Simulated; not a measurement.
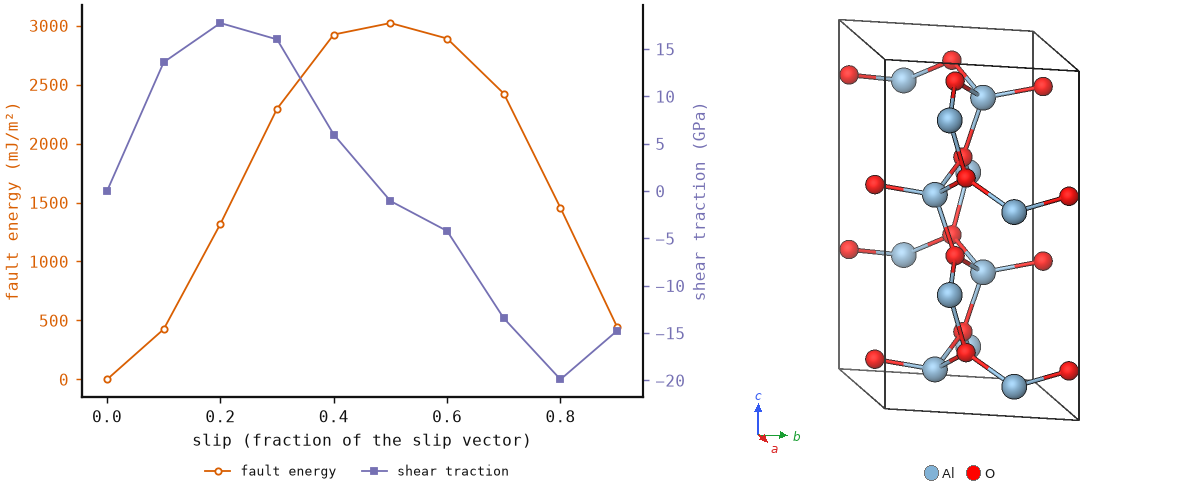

The picture above shows the fault energy and shear traction against slip for Al₂O₃, space group Cmc2_1 (No. 36). The cell is drawn beside the plot.

The given structure:
```yaml
crystal:
  lattice:
    - [0.00000, 5.46787, 0.00000]
    - [-4.81718, 2.73394, 0.00000]
    - [0.00000, 0.00000, 9.77858]
  atoms:
    - { symbol: Al, position: [0.67106, 0.33537, 0.08613] }
    - { symbol: Al, position: [0.67106, 0.33537, 0.58613] }
    - { symbol: Al, position: [0.00643, 0.66463, 0.08613] }
    - { symbol: Al, position: [0.00643, 0.66463, 0.58613] }
    - { symbol: Al, position: [0.99357, 0.33537, 0.83613] }
    - { symbol: Al, position: [0.99357, 0.33537, 0.33613] }
    - { symbol: Al, position: [0.32894, 0.66463, 0.83613] }
    - { symbol: Al, position: [0.32894, 0.66463, 0.33613] }
    - { symbol: O, position: [0.21932, 0.00000, 0.86676] }
    - { symbol: O, position: [0.21932, 0.00000, 0.36676] }
    - { symbol: O, position: [0.65931, 0.44211, 0.91392] }
    - { symbol: O, position: [0.65931, 0.44211, 0.41392] }
    - { symbol: O, position: [0.10141, 0.55789, 0.91392] }
    - { symbol: O, position: [0.10141, 0.55789, 0.41392] }
    - { symbol: O, position: [0.89859, 0.44211, 0.66392] }
    - { symbol: O, position: [0.89859, 0.44211, 0.16392] }
    - { symbol: O, position: [0.34069, 0.55789, 0.66392] }
    - { symbol: O, position: [0.34069, 0.55789, 0.16392] }
    - { symbol: O, position: [0.78068, 0.00000, 0.11676] }
    - { symbol: O, position: [0.78068, 0.00000, 0.61676] }
```

Computed with an electronic-structure code: rigid slide of a crystal across a plane by tilting cell vector c, one fault a cell, unrelaxed, by plane-wave density functional theory with PAW datasets, free energies less that of the undisturbed cell; scalar-relativistic. Level: LDA, no spin polarisation.

```json
{"setting": "wave cutoff", "value": "420 eV"}
{"setting": "k mesh", "value": "5×5×3"}
{"setting": "occupations", "value": "Gaussian"}
{"setting": "smearing width", "value": "0.05 eV"}
{"setting": "k shift", "value": "(0, 0, 0) (mesh steps)"}
{"setting": "start", "value": "relaxed"}
{"setting": "height of the cut", "value": "0 (fraction of cell vector c)"}
{"setting": "slip vector", "value": "(0, 1) (multiples of cell vectors a and b)"}
```

How high is the barrier to slip, and is there a metastable fault?

Answer. The highest fault energy among the points, a lower bound to the barrier to rigid slip along this vector, is 3020 mJ/m² at slip 0.5; no local minimum, hence no metastable fault, shows among the points.

How does the shear traction vary with slip?

Answer. It goes from 0.00 GPa at slip 0.0 to −14.75 GPa at 0.9, not monotonically, with a high of 17.75 GPa at 0.2 and a low of −19.90 GPa at 0.8.

Limits of the calculation: odd k mesh can miss points on the zone edge.

The computed values:

```
slip (fraction of the slip vector)  fault energy (mJ/m²)  shear traction (GPa)
                               0.0                   0.0                  0.00
                               0.1                 426.0                 13.61
                               0.2                1318.4                 17.75
                               0.3                2295.2                 16.02
                               0.4                2924.2                  5.97
                               0.5                3021.7                 -1.05
                               0.6                2890.5                 -4.22
                               0.7                2423.8                -13.44
                               0.8                1454.4                -19.90
                               0.9                 443.9                -14.75
```

Time and hardware: 10 of the runs behind this (LDA single point; inputs of 20 atoms) took 31 to 56 s of wall time each (median 48 s), on 2 threads of Intel Xeon at 2.5 GHz (Skylake/Cascade Lake). Launch command: `dft run input.yaml --threads 2 --pin off --max-ram 5120MiB --backend cpu --events-out ev --progress --plain --runs-dir out`. The hosts were shared, so the times are rough. The program was a development build.
